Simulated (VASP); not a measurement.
**Optical-spectrum calculation, with input and output: MoSe2 (part 4 of 4)**

The same run, continued: MoSe2 (P-3m1, 6 atoms in the cell); Kohn-Sham DFT of a periodic cell, PBE, VASP PAW PBE potentials, recommended, no spin polarisation (VASP 6.6.1); cutoff 520 eV, 9×9×2 k-mesh, Gaussian smearing of 0.02 eV. The structure derives from a Materials Project entry.

Geometry of the input (Å; fractional positions):
```
3.3211  0.0000  0.0000
-1.6605  2.8761  0.0000
0.0000  0.0000  22.8938
Mo 0.3333  0.6667  0.8520
Mo 0.6667  0.3333  0.1480
Se 0.6667  0.3333  0.7798
Se 0.3333  0.6667  0.0758
Se 0.6667  0.3333  0.9242
Se 0.3333  0.6667  0.2202
```

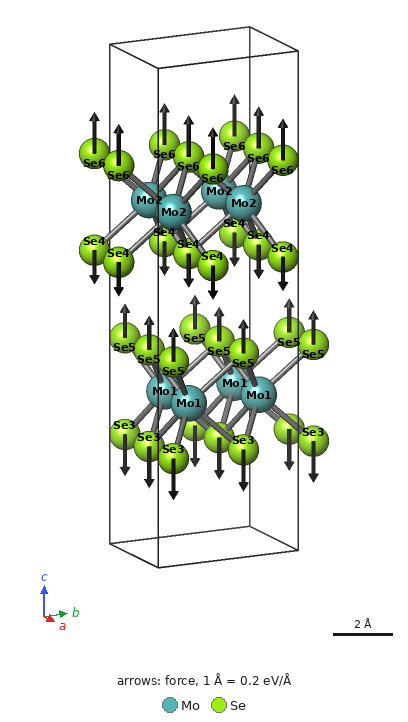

Fig. 1: Forces on the atoms as black arrows (ball-and-stick view of the 2 × 2 repeat of the cell, with the vacuum cut short, seen slightly off an axis; bonded neighbours outside the cell are drawn too; atoms are numbered from 1 in the order of the input); the smallest are left out. The largest act on Se3, Se6 (0.29 eV/Å); Se4, Se5 (0.23 eV/Å). The geometry is not a stationary point of this energy.

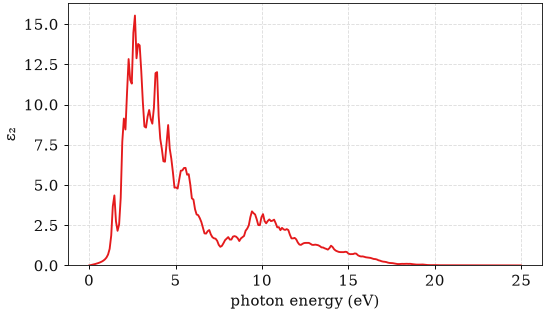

Fig. 2: Imaginary part of the dielectric function (first component that the program prints). The highest peak, 15.5, lies at 2.65 eV.

**Results in brief**

- outcome: converged
- space group (tolerance 0.01 Å): P-3m1 (164)
- electrons treated: 52
- free energy: −39.9600 eV
- Fermi energy of the self-consistent step: 1.184 eV
- gap on the k-point mesh: 1.28 eV
- pressure: 0.86 GPa
- largest force (length of the vector): 0.286 eV/Å
- wall time: 6.9 min
- peak memory: 0.75 GiB

Hardware: one MPI rank of Intel Xeon Platinum 8375C (Ice Lake). The host was shared with other jobs.
